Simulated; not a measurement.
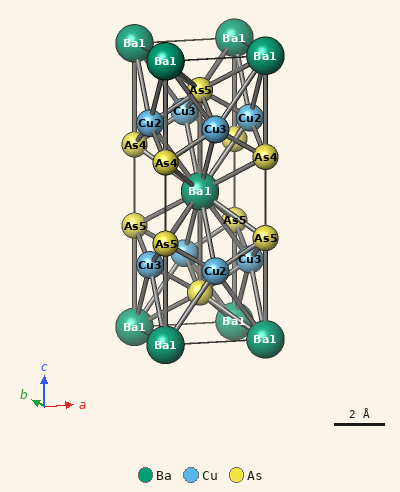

**Figure 1.** The structure as given in the input (ball-and-stick view of the cell 2 times as large as that of the calculation, set on its symmetry axes, seen slightly off an axis; atoms are numbered from 1 in the order of the input). An atom can appear more than once, as a periodic image.

## Geometry relaxation of BaCu2As2 (part 1 of 2)

System: BaCu2As2 (5 atoms in the cell).
Method: DFT PBE, scalar-relativistic, plane waves, PAW, no spin polarisation.

The structure derives from a Materials Project entry. It belongs to a series of runs on one base structure; here: structure listed in a database for this formula (I4/mmm, No. 139). Figures and captions count atoms from 1; the log counts them from 0 in places.

What the program printed
```
basis.fft_grid_basis auto: the FFT boxes are laid along the combinations [[1, 0, 1], [0, 1, 1], [0, 0, 1]] of the cell's own vectors, 4.233, 4.233 and 6.557 Å long. The dense box has 30×30×45 points. Along the cell's own vectors, as sized, it would have 45×45×45, 2.25 times as many. Of the 16 symmetry operations that the crystal satisfies within crystal.symmetry.tolerance (time reversal apart; of a slab, those that keep its plane) the dense box along the cell's own vectors carries 16, and the one as laid loses 12 of those. basis.fft_grid_basis: typed keeps the cell's own vectors: state it where this run's energies or levels are differenced outside the engine with another run's, or held beside a run that keeps those vectors.
Engine: dft, aarch64-unknown-linux-gnu
Pseudopotentials: kind: paw
Pseudopotential: Ba, paw, valence charge 10, recommended cutoff 420 eV (normal), Ba.paw
Pseudopotential: Cu, paw, valence charge 19, recommended cutoff 420 eV (normal), Cu.paw
Pseudopotential: As, paw, valence charge 15, recommended cutoff 420 eV (normal), As.paw
Functional definition: PBE
  parameter kappa = 0.804
  parameter beta = 0.06672455060314922
  exchange = pbe_x(kappa = kappa, mu = beta*pi^2/3)
  correlation = pbe_c(beta = beta)
Crystal: 5 atoms, lattice volume = 104.534 Å³
Basis set: ecut = 420 eV, 2003 PW (Γ), FFT grids on a1+a3, a2+a3, a3, exchange–correlation on 60×60×90 points (8 copies of the dense FFT grid, shifted against one another)
Bands: 47, of which v1, the nominal top of the filled ones, is band 39 counted from 1 (38 counted from 0)
Symmetry: 16 space group operations
Space group: I4/mmm (ITA 139), of the structure as read, at distance tolerance 4.7e-5 Å
k-points: 163 of 1728
Non-local potential: Ba, projectors of the file, l = 0: 3, l = 1: 2, l = 2: 2, l = 3: 2
Non-local potential: Cu, projectors of the file, l = 0: 3, l = 1: 2, l = 2: 3, l = 3: 1
Non-local potential: As, projectors of the file, l = 0: 2, l = 1: 2, l = 2: 3, l = 3: 1
PAW form: soft (Blöchl's): semilocal exchange-correlation on the pseudo side does not see the compensation charge
PAW one-centre angular grid: Ba, 194 points (default); XC on 64 Gauss nodes
PAW one-centre angular grid: Cu, 590 points (default); XC on 64 Gauss nodes
PAW one-centre angular grid: As, 590 points (default); XC on 64 Gauss nodes
Initial density: superposition of atomic densities (neutral atoms: chi_scale 0, normalization atom), corrected by the library's trained network
Initial wavefunctions: pseudopotential atomic-orbital guess
Functional: x = pbe(κ = 0.804, μ = 0.2195149727645171), c = pbe(β = 0.06672455060314922)
SCF iter   1: F=—  HF=-28914.785156 eV  |F-HF|=—  |Δ(HF+E_count)|=         —  Δρ=1.97e-3  dr2=3.89e-3  ethr=1.77e-3  ⟨swp⟩=7.9  Hψ=34781  notcnv=0  defer=97
preconditioner: auto → Kerker (q_TF=auto, 2.598 Å⁻¹)  [metal: Δε(μ)=0.011 eV  Ē_g=8.864 eV  σ=0.100 eV  W_gap=0.06  n_scr=32 (ndim 8)  ℏωp=23.0 eV  f_vac=0.003  D(μ)=2.47/eV (n_scr^D=10)]
SCF iter   2: F=—  HF=-28914.784278 eV  |F-HF|=—  |Δ(HF+E_count)|=   8.78e-4  Δρ=9.79e-4  dr2=1.20e-3  ethr=4.99e-6  ⟨swp⟩=3.0  Hψ=15389  notcnv=0  defer=104
SCF iter   3: F=—  HF=-28914.784167 eV  |F-HF|=—  |Δ(HF+E_count)|=   1.11e-4  Δρ=5.84e-4  dr2=3.72e-4  ethr=1.54e-6  ⟨swp⟩=2.0  Hψ=11843  notcnv=0  defer=104
SCF iter   4: F=—  HF=-28914.784098 eV  |F-HF|=—  |Δ(HF+E_count)|=   6.90e-5  Δρ=1.58e-4  dr2=2.65e-5  ethr=4.77e-7  ⟨swp⟩=2.0  Hψ=10559  notcnv=0  defer=104
SCF iter   5: F=—  HF=-28914.784092 eV  |F-HF|=—  |Δ(HF+E_count)|=   6.13e-6  Δρ=5.26e-5  dr2=5.17e-6  ethr=3.39e-8  ⟨swp⟩=2.0  Hψ=13492  notcnv=0  defer=104
SCF iter   6: F=—  HF=-28914.784090 eV  |F-HF|=—  |Δ(HF+E_count)|=   1.79e-6  Δρ=2.06e-5  dr2=1.01e-6  ethr=6.63e-9  ⟨swp⟩=2.0  Hψ=12825  notcnv=0  defer=104
SCF iter   7: F=—  HF=-28914.784090 eV  |F-HF|=—  |Δ(HF+E_count)|=   1.02e-7  Δρ=1.77e-5  dr2=5.99e-7  ethr=1.30e-9  ⟨swp⟩=2.4  Hψ=12839  notcnv=0  defer=104
SCF iter   8: F=-28914.784090 eV  HF=-28914.784090 eV  |F-HF|=4.65e-8  |Δ(HF+E_count)|=   1.01e-8  Δρ=4.44e-6  dr2=5.53e-8  ethr=1.28e-10  ⟨swp⟩=9.5  Hψ=38409  notcnv=0
SCF 1 converged in 8 iterations: F = -28914.784090 eV  dr2 = 5.53e-8
  greatest PAW one-centre occupation: 1.000 electrons in one spin orbital (limit 2), on the Cu atom at site 2 (counted from 0), in its partial waves of l = 0
relax step   1: F+E_penalty+E_count = -28914.78409010 eV  Δ(F+E_penalty+E_count) = +0.000e0 eV  max|allowed force component| = 2.864e-1 eV/Å  Δτ_max = 0.0000 Å  P = +1.002 GPa  Ω = 104.534 Å³  (8 SCF iters, dr2 threshold 1.00e-7 eV, accepted)
Crystal: 5 atoms, lattice volume = 104.666 Å³
Initial density: handed on by an earlier stage of this run
Initial wavefunctions: those handed on with the density
iter 1 solved again at ethr=5.81e-6 eV; its pass at ethr=3.10e-3 eV (dr2=4.53e-3 eV) is discarded
SCF iter   1: F=—  HF=-28914.795461 eV  |F-HF|=—  |Δ(HF+E_count)|=         —  Δρ=2.31e-3  dr2=4.50e-3  ethr=5.81e-6  ⟨swp⟩=2.0  Hψ=29932  notcnv=0
preconditioner: auto → Kerker (q_TF=auto, 2.598 Å⁻¹)  [metal: Δε(μ)=0.015 eV  Ē_g=8.854 eV  σ=0.100 eV  W_gap=0.08  n_scr=32 (ndim 8)  ℏωp=23.0 eV  f_vac=0.002  D(μ)=2.65/eV (n_scr^D=14)]
SCF iter   2: F=—  HF=-28914.794851 eV  |F-HF|=—  |Δ(HF+E_count)|=   6.10e-4  Δρ=7.92e-4  dr2=6.84e-4  ethr=5.77e-6  ⟨swp⟩=2.1  Hψ=9862  notcnv=0
SCF iter   3: F=—  HF=-28914.794678 eV  |F-HF|=—  |Δ(HF+E_count)|=   1.73e-4  Δρ=4.72e-4  dr2=2.28e-4  ethr=8.77e-7  ⟨swp⟩=2.0  Hψ=13300  notcnv=0
SCF iter   4: F=—  HF=-28914.794636 eV  |F-HF|=—  |Δ(HF+E_count)|=   4.25e-5  Δρ=9.53e-5  dr2=1.10e-5  ethr=2.92e-7  ⟨swp⟩=2.0  Hψ=10798  notcnv=0
SCF iter   5: F=—  HF=-28914.794636 eV  |F-HF|=—  |Δ(HF+E_count)|=   6.92e-7  Δρ=2.21e-5  dr2=1.23e-6  ethr=1.41e-8  ⟨swp⟩=2.0  Hψ=13806  notcnv=0
SCF iter   6: F=—  HF=-28914.794635 eV  |F-HF|=—  |Δ(HF+E_count)|=   9.52e-7  Δρ=1.36e-5  dr2=5.58e-7  ethr=6.41e-10  ⟨swp⟩=7.0  Hψ=36028  notcnv=0
SCF iter   7: F=-28914.794635 eV  HF=-28914.794635 eV  |F-HF|=5.89e-8  |Δ(HF+E_count)|=   3.47e-8  Δρ=6.73e-6  dr2=1.02e-7  ethr=6.41e-10  ⟨swp⟩=5.2  Hψ=29211  notcnv=0
SCF 2 converged in 7 iterations: F = -28914.794635 eV  dr2 = 1.02e-7
relax step   2: F+E_penalty+E_count = -28914.79463525 eV  Δ(F+E_penalty+E_count) = -1.055e-2 eV  max|allowed force component| = 9.113e-2 eV/Å  Δτ_max = 0.0265 Å  P = +0.528 GPa  Ω = 104.666 Å³  energy of the carried Pulay correction = -3.167e-5 eV  (7 SCF iters, dr2 threshold 5.00e-7 eV, accepted)
Crystal: 5 atoms, lattice volume = 105.372 Å³
Basis set: ecut = 420 eV, 2011 PW (Γ), FFT grids on a1+a3, a2+a3, a3, exchange–correlation on 60×60×90 points (8 copies of the dense FFT grid, shifted against one another)
iter 1 solved again at ethr=8.45e-6 eV; its pass at ethr=3.10e-3 eV (dr2=6.59e-3 eV) is discarded
SCF iter   1: F=—  HF=-28914.797454 eV  |F-HF|=—  |Δ(HF+E_count)|=         —  Δρ=2.63e-3  dr2=7.02e-3  ethr=8.45e-6  ⟨swp⟩=2.1  Hψ=30713  notcnv=0
preconditioner: auto → Kerker (q_TF=auto, 2.595 Å⁻¹)  [metal: Δε(μ)=0.012 eV  Ē_g=8.826 eV  σ=0.100 eV  W_gap=0.07  n_scr=32 (ndim 8)  ℏωp=22.9 eV  f_vac=0.003  D(μ)=2.70/eV (n_scr^D=16)]
SCF iter   2: F=—  HF=-28914.796634 eV  |F-HF|=—  |Δ(HF+E_count)|=   8.19e-4  Δρ=5.05e-4  dr2=7.77e-4  ethr=8.45e-6  ⟨swp⟩=2.0  Hψ=9210  notcnv=0
SCF iter   3: F=—  HF=-28914.796463 eV  |F-HF|=—  |Δ(HF+E_count)|=   1.71e-4  Δρ=4.18e-4  dr2=4.29e-4  ethr=9.96e-7  ⟨swp⟩=2.2  Hψ=12177  notcnv=0
SCF iter   4: F=—  HF=-28914.796391 eV  |F-HF|=—  |Δ(HF+E_count)|=   7.22e-5  Δρ=1.03e-4  dr2=3.20e-5  ethr=5.50e-7  ⟨swp⟩=2.0  Hψ=10357  notcnv=0
SCF iter   5: F=—  HF=-28914.796390 eV  |F-HF|=—  |Δ(HF+E_count)|=   8.70e-7  Δρ=2.49e-5  dr2=2.84e-6  ethr=4.11e-8  ⟨swp⟩=2.1  Hψ=12318  notcnv=0
SCF iter   6: F=—  HF=-28914.796390 eV  |F-HF|=—  |Δ(HF+E_count)|=   4.71e-8  Δρ=1.25e-5  dr2=3.85e-7  ethr=6.41e-10  ⟨swp⟩=8.1  Hψ=38539  notcnv=0
SCF iter   7: F=-28914.796390 eV  HF=-28914.796390 eV  |F-HF|=3.05e-8  |Δ(HF+E_count)|=   2.20e-7  Δρ=7.44e-6  dr2=6.86e-8  ethr=4.94e-10  ⟨swp⟩=5.1  Hψ=29381  notcnv=0
SCF 3 converged in 7 iterations: F = -28914.796390 eV  dr2 = 6.86e-8
relax step   3: F+E_penalty+E_count = -28914.79638977 eV  Δ(F+E_penalty+E_count) = -1.755e-3 eV  max|allowed force component| = 7.433e-3 eV/Å  Δτ_max = 0.0084 Å  P = -0.055 GPa  Ω = 105.372 Å³  energy of the carried Pulay correction = -2.006e-4 eV  (7 SCF iters, dr2 threshold 5.00e-7 eV, accepted)
Crystal: 5 atoms, lattice volume = 105.230 Å³
iter 1 solved again at ethr=9.64e-8 eV; its pass at ethr=3.10e-3 eV (dr2=7.52e-5 eV) is discarded
SCF iter   1: F=—  HF=-28914.796568 eV  |F-HF|=—  |Δ(HF+E_count)|=         —  Δρ=2.38e-4  dr2=7.72e-5  ethr=9.64e-8  ⟨swp⟩=3.0  Hψ=34658  notcnv=0
preconditioner: auto → Kerker (q_TF=auto, 2.595 Å⁻¹)  [metal: Δε(μ)=0.013 eV  Ē_g=8.805 eV  σ=0.100 eV  W_gap=0.07  n_scr=32 (ndim 8)  ℏωp=22.9 eV  f_vac=0.002  D(μ)=2.71/eV (n_scr^D=16)]
SCF iter   2: F=—  HF=-28914.796559 eV  |F-HF|=—  |Δ(HF+E_count)|=   9.26e-6  Δρ=1.24e-4  dr2=2.77e-5  ethr=9.64e-8  ⟨swp⟩=1.4  Hψ=8413  notcnv=0
SCF iter   3: F=—  HF=-28914.796543 eV  |F-HF|=—  |Δ(HF+E_count)|=   1.57e-5  Δρ=9.15e-5  dr2=1.16e-5  ethr=3.55e-8  ⟨swp⟩=2.0  Hψ=13361  notcnv=0
SCF iter   4: F=—  HF=-28914.796541 eV  |F-HF|=—  |Δ(HF+E_count)|=   2.69e-6  Δρ=2.38e-5  dr2=1.11e-6  ethr=1.48e-8  ⟨swp⟩=2.0  Hψ=11025  notcnv=0
SCF iter   5: F=—  HF=-28914.796540 eV  |F-HF|=—  |Δ(HF+E_count)|=   2.47e-7  Δρ=5.37e-6  dr2=3.61e-8  ethr=1.43e-9  ⟨swp⟩=2.0  Hψ=13151  notcnv=0
SCF iter   6: F=-28914.796540 eV  HF=-28914.796540 eV  |F-HF|=8.07e-9  |Δ(HF+E_count)|=   6.11e-9  Δρ=2.81e-6  dr2=1.27e-8  ethr=4.62e-11  ⟨swp⟩=6.2  Hψ=33811  notcnv=0
SCF 4 converged in 6 iterations: F = -28914.796540 eV  dr2 = 1.27e-8
relax step   4: F+E_penalty+E_count = -28914.79654040 eV  Δ(F+E_penalty+E_count) = -1.506e-4 eV  max|allowed force component| = 1.367e-3 eV/Å  Δτ_max = 0.0027 Å  P = -0.006 GPa  Ω = 105.230 Å³  energy of the carried Pulay correction = -1.667e-4 eV  (6 SCF iters, dr2 threshold 3.72e-8 eV, accepted)
Crystal: 5 atoms, lattice volume = 105.128 Å³
iter 1 solved again at ethr=1.13e-7 eV; its pass at ethr=3.10e-3 eV (dr2=8.80e-5 eV) is discarded
SCF iter   1: F=—  HF=-28914.796687 eV  |F-HF|=—  |Δ(HF+E_count)|=         —  Δρ=2.43e-4  dr2=7.72e-5  ethr=1.13e-7  ⟨swp⟩=3.1  Hψ=34913  notcnv=0
preconditioner: auto → Kerker (q_TF=auto, 2.596 Å⁻¹)  [metal: Δε(μ)=0.014 eV  Ē_g=8.806 eV  σ=0.100 eV  W_gap=0.08  n_scr=32 (ndim 8)  ℏωp=22.9 eV  f_vac=0.002  D(μ)=2.71/eV (n_scr^D=16)]
SCF iter   2: F=—  HF=-28914.796678 eV  |F-HF|=—  |Δ(HF+E_count)|=   9.80e-6  Δρ=1.46e-4  dr2=3.34e-5  ethr=9.90e-8  ⟨swp⟩=1.6  Hψ=7999  notcnv=0
SCF iter   3: F=—  HF=-28914.796657 eV  |F-HF|=—  |Δ(HF+E_count)|=   2.09e-5  Δρ=3.84e-5  dr2=2.63e-6  ethr=4.28e-8  ⟨swp⟩=2.0  Hψ=13721  notcnv=0
SCF iter   4: F=—  HF=-28914.796657 eV  |F-HF|=—  |Δ(HF+E_count)|=   1.02e-8  Δρ=2.24e-5  dr2=8.72e-7  ethr=3.37e-9  ⟨swp⟩=2.0  Hψ=13257  notcnv=0
SCF iter   5: F=—  HF=-28914.796656 eV  |F-HF|=—  |Δ(HF+E_count)|=   1.53e-7  Δρ=8.46e-6  dr2=7.12e-8  ethr=1.12e-9  ⟨swp⟩=2.0  Hψ=12465  notcnv=0
SCF iter   6: F=—  HF=-28914.796656 eV  |F-HF|=—  |Δ(HF+E_count)|=   1.62e-8  Δρ=5.83e-6  dr2=2.95e-8  ethr=1.64e-11  ⟨swp⟩=6.8  Hψ=36619  notcnv=0
SCF iter   7: F=-28914.796656 eV  HF=-28914.796656 eV  |F-HF|=4.00e-11  |Δ(HF+E_count)|=   4.24e-9  Δρ=1.15e-6  dr2=1.77e-9  ethr=1.64e-11  ⟨swp⟩=5.0  Hψ=28279  notcnv=0
SCF 5 converged in 7 iterations: F = -28914.796656 eV  dr2 = 1.77e-9
relax step   5: F+E_penalty+E_count = -28914.79665643 eV  Δ(F+E_penalty+E_count) = -1.160e-4 eV  max|allowed force component| = 4.209e-3 eV/Å  Δτ_max = 0.0020 Å  P = +0.017 GPa  Ω = 105.128 Å³  energy of the carried Pulay correction = -1.425e-4 eV  (7 SCF iters, dr2 threshold 1.28e-8 eV, accepted)
Initial wavefunctions: pseudopotential atomic-orbital guess (no wavefunctions were taken with the density)
iter 1 solved again at ethr=8.98e-8 eV; its pass at ethr=3.10e-3 eV (dr2=7.00e-5 eV) is discarded
SCF iter   1: F=—  HF=-28914.796579 eV  |F-HF|=—  |Δ(HF+E_count)|=         —  Δρ=1.56e-4  dr2=5.47e-7  ethr=8.98e-8  ⟨swp⟩=3.9  Hψ=57324  notcnv=0
preconditioner: auto → Kerker (q_TF=auto, 2.596 Å⁻¹)  [metal: Δε(μ)=0.014 eV  Ē_g=8.807 eV  σ=0.100 eV  W_gap=0.08  n_scr=32 (ndim 8)  ℏωp=22.9 eV  f_vac=0.002  D(μ)=2.71/eV (n_scr^D=14)]
SCF iter   2: F=—  HF=-28914.796745 eV  |F-HF|=—  |Δ(HF+E_count)|=   1.66e-4  Δρ=7.92e-5  dr2=1.60e-7  ethr=7.01e-10  ⟨swp⟩=2.4  Hψ=13653  notcnv=0
SCF iter   3: F=—  HF=-28914.796804 eV  |F-HF|=—  |Δ(HF+E_count)|=   5.90e-5  Δρ=5.18e-6  dr2=8.19e-9  ethr=2.05e-10  ⟨swp⟩=2.0  Hψ=12429  notcnv=0
SCF iter   4: F=—  HF=-28914.796804 eV  |F-HF|=—  |Δ(HF+E_count)|=   9.23e-8  Δρ=6.69e-7  dr2=5.14e-10  ethr=1.05e-11  ⟨swp⟩=2.0  Hψ=14009  notcnv=0
SCF iter   5: F=—  HF=-28914.796804 eV  |F-HF|=—  |Δ(HF+E_count)|=  5.28e-10  Δρ=3.33e-7  dr2=1.07e-10  ethr=1.00e-12  ⟨swp⟩=2.0  Hψ=13481  notcnv=0
SCF iter   6: F=-28914.796804 eV  HF=-28914.796804 eV  |F-HF|=7.28e-12  |Δ(HF+E_count)|=  1.09e-11  Δρ=1.09e-7  dr2=2.30e-11  ethr=1.00e-12  ⟨swp⟩=6.3  Hψ=33069  notcnv=0
SCF 6 converged in 6 iterations: F = -28914.796804 eV  dr2 = 2.30e-11
relax step   6: F+E_penalty+E_count = -28914.79680424 eV  Δ(F+E_penalty+E_count) = -1.478e-4 eV  max|allowed force component| = 4.250e-3 eV/Å  Δτ_max = 0.0000 Å  P = +0.016 GPa  Ω = 105.128 Å³  stress off target by 3.43e-2 GPa  SCF on the basis re-selected at this cell (its energy is not comparable with the rows above)  (6 SCF iters)
```

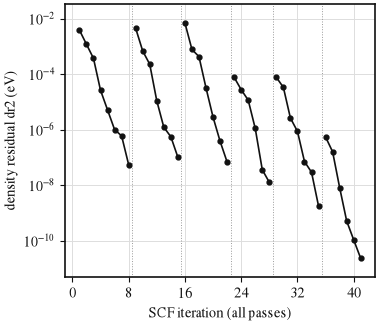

**Figure 2.** Convergence of the self-consistent field: density residual dr2 against the SCF iteration. The dotted lines part the SCF passes of the relaxation: geometry steps, rejected trials and re-solves on a re-selected basis. The 6 passes take 6 to 8 iterations each, 41 in all.

The PBE cell relaxation behind this (5 atoms in its input) took 4.5 min of wall time on one thread of Arm Neoverse V2, with a peak memory of 0.83 GiB. The command was `dft run input.yaml --threads 1 --pin off --max-ram 2560MiB --backend cpu --events-out ev --progress --plain --runs-dir out`. The host was shared with other jobs. The program was a development build.
